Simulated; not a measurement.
# MgO: geometry relaxation (part 2 of 2)

The same run, continued: MgO (P6₃mc, 8 atoms in the cell); DFT PBE, scalar-relativistic, plane waves, PAW, no spin polarisation; cutoff 420 eV, 12×12×4 k-mesh, Gaussian smearing of 0.02 eV. The structure derives from a Materials Project entry.

Geometry of the input (Å; fractional positions):
```
3.2506  0.0000  0.0000
-1.6253  2.8151  0.0000
0.0000  0.0000  10.3863
Mg 0.3333  0.6667  0.9697
Mg 0.0000  0.0000  0.2210
Mg 0.0000  0.0000  0.7210
Mg 0.6667  0.3333  0.4697
O  0.3333  0.6667  0.7798
O  0.0000  0.0000  0.5295
O  0.0000  0.0000  0.0295
O  0.6667  0.3333  0.2798
```

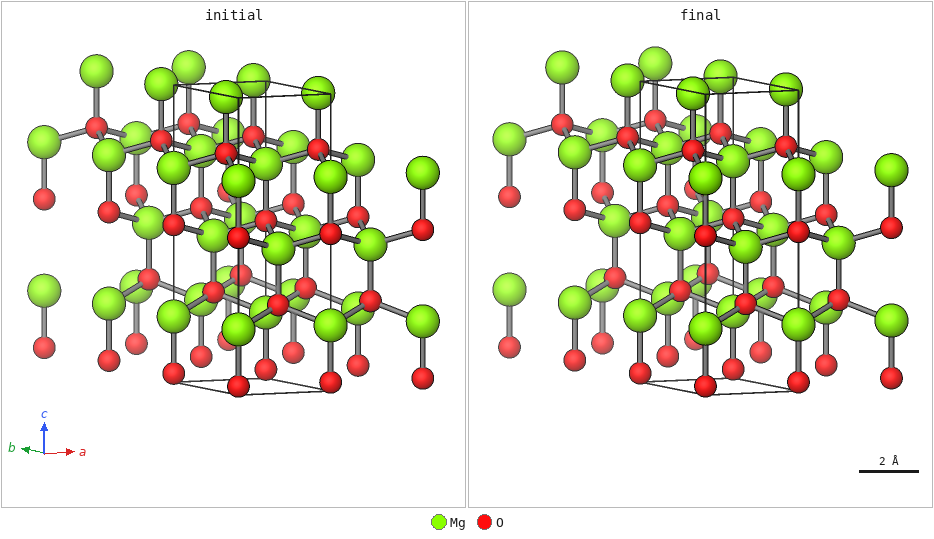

**Figure 1.** Before (left) and after (right) the relaxation, at one scale (ball-and-stick view of the cell of the calculation, repeated 2 × 3 × 1, seen at an oblique angle). Over 4 geometry steps the energy falls by 4.0 meV per atom. The largest force component goes from 0.0053 to 0.0001 eV/Å. The pressure goes from 3.65 to 0.01 GPa. No atom moves by more than 0.005 Å relative to the cell. The volume changes by +3.1 %, with a = b 3.251 → 3.280 Å (+0.9 %), c 10.386 → 10.513 Å (+1.2 %). Among the contacts that change: Mg2–O7 1.989 → 2.010 Å, Mg1–O5 1.972 → 1.991 Å, Mg1–O7 1.977 → 1.997 Å. The space group stays P6_3mc (No. 186). The energy change given includes the shifts at the re-selections in mid-walk, which come without any move. A last SCF at the same geometry on a re-selected plane-wave basis shifts the energy by −0.1 meV per atom. (Atoms are counted from 1 in the order of the input.)

```
basis re-selected at this cell: Δ(F+E_penalty+E_count) = -4.843e-4 eV, ΔP = +0.004 GPa vs the last step (what re-selecting the basis moved, of the pressure what is left beyond the Pulay correction that the steps carried, after the strain that the cell walked since its last selection, with what the two solves' SCF thresholds leave and, on support functions, any second-order correction that the steps lacked; it is no measure of the basis error at this ecutwfc). This SCF's stress stands 1.26e-2 GPa from its target on what of the cell is left free (relax.cell.stress_tol is 5.00e-2 GPa) and its largest allowed force component is 1.02e-4 eV/Å (relax.f_tol is 5.00e-3 eV/Å): within both
SCF converged after 6 iterations
Free energy (F): -9975.866505 eV
Harris-Foulkes:  -9975.866505 eV  (|F-HF|=2.53e-10)
Internal energy: -9975.866505 eV  (E = F + TS)
E sigma→0 (E₀):  -9975.866505 eV
Fermi energy:    6.224135 eV
--- Per-component energies (eV) ---
  E_band       = -1361.251129
  E_kinetic    = 1014.130001
  E_local      = -7539.186301  (includes V_loc(G=0)·N_el)
  E_nonlocal   = 572.044567
  E_hartree    = 2687.659289
  E_xc         = -417.315323
  E_vxc        = -534.296903  (∫ρ·V_xc dr)
  E_paw        = -1799.673916  (= ΣΔE_a)
  E_vpaw       = -249.271330  (= ΣTr[D̂ρ^β])
  E_aug_tail   = 0.010001  (compensation charges beyond the density's cutoff)
  E_ewald      = -4493.534821
  E_smearing   = -0.000000  (= −TS)
  E_closure    = -0.000000  (closes the sum)
  Σ components = -9975.866505   (vs F -9975.866505, Δ=0.00e0)
--- Forces (eV/Å), atoms counted from 1 ---
  atom   1  Mg     0.00000000    -0.00000000     0.00007657
  atom   2  Mg     0.00000000    -0.00000000     0.00004817
  atom   3  Mg     0.00000000     0.00000000     0.00004817
  atom   4  Mg     0.00000000     0.00000000     0.00007657
  atom   5  O     -0.00000000    -0.00000000    -0.00003787
  atom   6  O      0.00000000    -0.00000000    -0.00010667
  atom   7  O      0.00000000     0.00000000    -0.00010667
  atom   8  O     -0.00000000     0.00000000    -0.00003787
  max |Σ_I F_I| component: 3.96e-5 eV/Å
--- Stress (GPa, compression-positive) ---
        0.006439       0.000000       0.000000
        0.000000       0.006439       0.000000
        0.000000       0.000000       0.012553
  P = ⅓ Tr σ = 0.0085 GPa (0.085 kbar)
--- Band table (eV; the first three rows and the last of 57) ---
  k-point 0: bands = ["-67.2491", "-67.2488", "-67.2415", "-67.2413", "-34.0326", "-34.0162", "-34.0105", "-33.9971", "-33.9971", "-33.9962", "-33.9962", "-33.9940", "-33.9884", "-33.9884", "-33.9875", "-33.9875", "-11.4043", "-11.0859", "-11.0726", "-10.7307", "1.4921", "2.6302", "2.6879", "4.1654", "4.1654", "4.2616", "4.2616", "4.2831", "4.2831", "4.3829", "4.3829", "4.4917", "7.9565", "10.2626", "10.3748", "12.9857", "14.1657", "17.1561", "17.6073", "18.8150"]
  k-point 1: bands = ["-67.2490", "-67.2488", "-67.2415", "-67.2413", "-34.0312", "-34.0212", "-34.0055", "-33.9970", "-33.9970", "-33.9963", "-33.9963", "-33.9954", "-33.9883", "-33.9883", "-33.9876", "-33.9876", "-11.3803", "-11.2063", "-10.9488", "-10.7582", "1.5714", "2.1743", "3.2204", "4.1732", "4.1732", "4.2297", "4.2297", "4.2857", "4.3154", "4.3154", "4.3744", "4.3744", "8.1953", "9.5223", "11.1156", "12.5858", "14.5963", "16.3187", "18.5192", "18.8816"]
  k-point 2: bands = ["-67.2489", "-67.2489", "-67.2414", "-67.2414", "-34.0271", "-34.0271", "-33.9995", "-33.9995", "-33.9967", "-33.9967", "-33.9967", "-33.9967", "-33.9879", "-33.9879", "-33.9879", "-33.9879", "-11.3113", "-11.3113", "-10.8355", "-10.8355", "1.8039", "1.8039", "3.7985", "3.7985", "4.1959", "4.1959", "4.1959", "4.1959", "4.3504", "4.3504", "4.3504", "4.3504", "8.7804", "8.7804", "11.8825", "11.8825", "15.3934", "15.3934", "19.0716", "19.0716"]
  k-point 56: bands = ["-67.2470", "-67.2470", "-67.2397", "-67.2397", "-34.0233", "-34.0233", "-34.0202", "-34.0202", "-34.0128", "-34.0128", "-34.0042", "-34.0042", "-34.0027", "-34.0027", "-34.0001", "-34.0001", "-10.6170", "-10.6170", "-10.6131", "-10.6131", "2.1998", "2.1998", "2.4734", "2.4734", "2.7684", "2.7684", "2.9558", "2.9558", "3.9321", "3.9321", "3.9828", "3.9828", "12.3888", "12.3888", "12.9889", "12.9889", "14.4886", "14.4886", "15.1472", "15.1472"]
--- Relaxed structure (5 steps of the walk, 5 accepted, 2 SCFs on fresh bases) ---
  F+E_penalty+E_count = -9975.86650510 eV   max|allowed force component| = 1.017e-4 eV/Å   (the final SCF, on the basis selected at the relaxed cell)
  cell:  # Å, volume = 97.9463 Å³
    - [3.279900913678332, 0.0, -2.8579577824108066e-36]
    - [-1.639950456839166, 2.8404775131412268, 1.4289788912054033e-36]
    - [-9.13178115152319e-36, 0.0, 10.513226669940893]
  atoms:
    - { symbol: Mg, position: [0.33333333333333326, 0.6666666666666665, 0.9694779483071789] }
    - { symbol: Mg, position: [8.790434705338187e-35, -5.131074998534833e-35, 0.22080396415220066] }
    - { symbol: Mg, position: [1.6242920215456156e-34, 1.7673702772731087e-34, 0.7208039641522006] }
    - { symbol: Mg, position: [0.6666666666666665, 0.33333333333333326, 0.46947794830717887] }
    - { symbol: O, position: [0.33333333333333326, 0.6666666666666665, 0.780056029778395] }
    - { symbol: O, position: [-3.5880606782803104e-34, -2.3374897215547566e-34, 0.529660237762225] }
    - { symbol: O, position: [-9.1179254040013e-34, -2.3374897215547566e-34, 0.029660237762224977] }
    - { symbol: O, position: [0.6666666666666665, 0.33333333333333326, 0.28005602977839517] }
```

### Trajectory as extended XYZ (Å, eV, eV/Å), 7 frames, from step=1 to step=7
```
8
Lattice="3.2506 0.0000 0.0000 -1.6253 2.8151 0.0000 0.0000 0.0000 10.3863" Properties=species:S:1:pos:R:3:forces:R:3 step=1 energy=-9975.83393 pressure_GPa=3.65
Mg    0.0000    1.8767   10.0712    0.0000   0.0000   0.0053
Mg    0.0000    0.0000    2.2954    0.0000   0.0000   0.0021
Mg    0.0000    0.0000    7.4886    0.0000   0.0000   0.0021
Mg    1.6253    0.9384    4.8781    0.0000   0.0000   0.0053
O     0.0000    1.8767    8.0997    0.0000   0.0000  -0.0042
O     0.0000    0.0000    5.4995    0.0000   0.0000  -0.0033
O     0.0000    0.0000    0.3063    0.0000   0.0000  -0.0033
O     1.6253    0.9384    2.9065    0.0000   0.0000  -0.0042
8
Lattice="3.2630 0.0000 0.0000 -1.6315 2.8258 0.0000 0.0000 0.0000 10.4449" Properties=species:S:1:pos:R:3:forces:R:3 step=2 energy=-9975.85218 pressure_GPa=1.92
Mg    0.0000    1.8839   10.1269    0.0000   0.0000   0.0035
Mg    0.0000    0.0000    2.3074    0.0000   0.0000  -0.0037
Mg    0.0000    0.0000    7.5299    0.0000   0.0000  -0.0037
Mg    1.6315    0.9419    4.9045    0.0000   0.0000   0.0035
O     0.0000    1.8839    8.1465    0.0000   0.0000  -0.0010
O     0.0000    0.0000    5.5313    0.0000   0.0000   0.0011
O     0.0000    0.0000    0.3089    0.0000   0.0000   0.0011
O     1.6315    0.9419    2.9241    0.0000   0.0000  -0.0010
8
Lattice="3.2778 0.0000 0.0000 -1.6389 2.8387 0.0000 0.0000 0.0000 10.5060" Properties=species:S:1:pos:R:3:forces:R:3 step=3 energy=-9975.85684 pressure_GPa=0.07
Mg    0.0000    1.8924   10.1854    0.0000   0.0000   0.0000
Mg    0.0000    0.0000    2.3197    0.0000   0.0000   0.0012
Mg    0.0000    0.0000    7.5727    0.0000   0.0000   0.0012
Mg    1.6389    0.9462    4.9324    0.0000   0.0000   0.0000
O     0.0000    1.8924    8.1952    0.0000   0.0000  -0.0010
O     0.0000    0.0000    5.5646    0.0000   0.0000  -0.0002
O     0.0000    0.0000    0.3116    0.0000   0.0000  -0.0002
O     1.6389    0.9462    2.9422    0.0000   0.0000  -0.0010
8
Lattice="3.2787 0.0000 0.0000 -1.6394 2.8395 0.0000 0.0000 0.0000 10.5058" Properties=species:S:1:pos:R:3:forces:R:3 step=4 energy=-9975.85669 pressure_GPa=0.00
Mg    0.0000    1.8930   10.1854    0.0000   0.0000  -0.0010
Mg    0.0000    0.0000    2.3200    0.0000   0.0000  -0.0010
Mg    0.0000    0.0000    7.5729    0.0000   0.0000  -0.0010
Mg    1.6394    0.9465    4.9325    0.0000   0.0000  -0.0010
O     0.0000    1.8930    8.1948    0.0000   0.0000   0.0010
O     0.0000    0.0000    5.5642    0.0000   0.0000   0.0010
O     0.0000    0.0000    0.3113    0.0000   0.0000   0.0010
O     1.6394    0.9465    2.9419    0.0000   0.0000   0.0010
8
Lattice="3.2787 0.0000 0.0000 -1.6394 2.8395 0.0000 0.0000 0.0000 10.5058" Properties=species:S:1:pos:R:3:forces:R:3 step=5 energy=-9975.86635 pressure_GPa=0.17
Mg    0.0000    1.8930   10.1854    0.0000   0.0000  -0.0011
Mg    0.0000    0.0000    2.3200    0.0000   0.0000  -0.0009
Mg    0.0000    0.0000    7.5729    0.0000   0.0000  -0.0009
Mg    1.6394    0.9465    4.9325    0.0000   0.0000  -0.0011
O     0.0000    1.8930    8.1948    0.0000   0.0000   0.0010
O     0.0000    0.0000    5.5642    0.0000   0.0000   0.0009
O     0.0000    0.0000    0.3113    0.0000   0.0000   0.0009
O     1.6394    0.9465    2.9419    0.0000   0.0000   0.0010
8
Lattice="3.2799 0.0000 0.0000 -1.6400 2.8405 0.0000 0.0000 0.0000 10.5132" Properties=species:S:1:pos:R:3:forces:R:3 step=6 energy=-9975.86602 pressure_GPa=0.00
Mg    0.0000    1.8937   10.1923    0.0000   0.0000   0.0001
Mg    0.0000    0.0000    2.3214    0.0000   0.0000   0.0001
Mg    0.0000    0.0000    7.5780    0.0000   0.0000   0.0001
Mg    1.6400    0.9468    4.9357    0.0000   0.0000   0.0001
O     0.0000    1.8937    8.2009    0.0000   0.0000   0.0000
O     0.0000    0.0000    5.5684    0.0000   0.0000  -0.0001
O     0.0000    0.0000    0.3118    0.0000   0.0000  -0.0001
O     1.6400    0.9468    2.9443    0.0000   0.0000   0.0000
8
Lattice="3.2799 0.0000 0.0000 -1.6400 2.8405 0.0000 0.0000 0.0000 10.5132" Properties=species:S:1:pos:R:3:forces:R:3 step=7 energy=-9975.86650 pressure_GPa=0.01
Mg    0.0000    1.8937   10.1923    0.0000   0.0000   0.0001
Mg    0.0000    0.0000    2.3214    0.0000   0.0000   0.0000
Mg    0.0000    0.0000    7.5780    0.0000   0.0000   0.0000
Mg    1.6400    0.9468    4.9357    0.0000   0.0000   0.0001
O     0.0000    1.8937    8.2009    0.0000   0.0000   0.0000
O     0.0000    0.0000    5.5684    0.0000   0.0000  -0.0001
O     0.0000    0.0000    0.3118    0.0000   0.0000  -0.0001
O     1.6400    0.9468    2.9443    0.0000   0.0000   0.0000
```

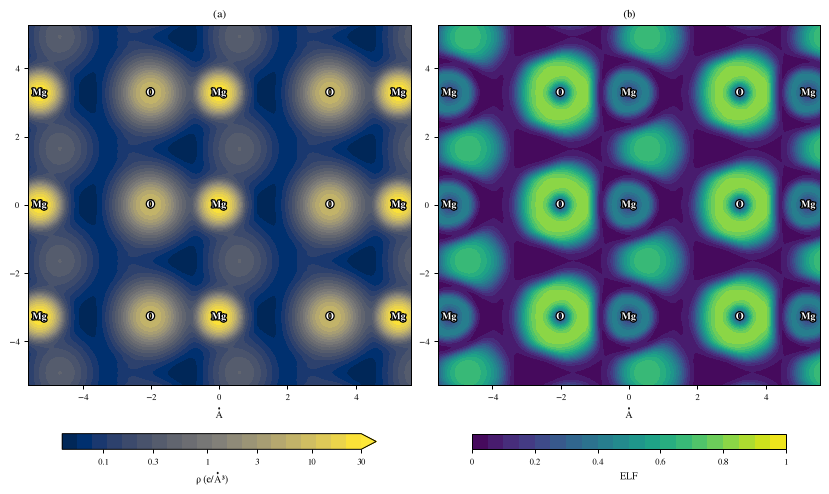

**Figure 2.** (a) valence pseudo-density; (b) electron localisation function on the (11̄0) plane of the conventional cell. The plane passes through Mg and O nuclei. Mg–O (2.01 Å): the density is about 0.42 e/Å³ at the midpoint; the ELF is about 0.35 at the midpoint. Away from the nuclei the density in this plane falls to 0.04 e/Å³ at its lowest. In a PAW calculation such maps are meaningful between the atoms, not at the nuclei.

### Results in brief

```csv
quantity,value
outcome,converged
space group (tolerance 0.01 Å),P6₃mc (186)
electrons treated,64
free energy,−9975.8665 eV
Fermi energy,6.224 eV
gap on the k-point mesh,3.46 eV
pressure,0.01 GPa
final volume,97.95 Å³
largest force (length of the vector) at the end,under 0.001 eV/Å
final cell,"a = 3.280 Å, b = 3.280 Å, c = 10.513 Å, α = 90.00°, β = 90.00°, γ = 120.00°"
wall time,28 s (CPU time 1.8 min)
peak memory,0.47 GiB
```

Hardware: 4 threads of Arm Neoverse V2. The host was shared with other jobs. The program was a development build.
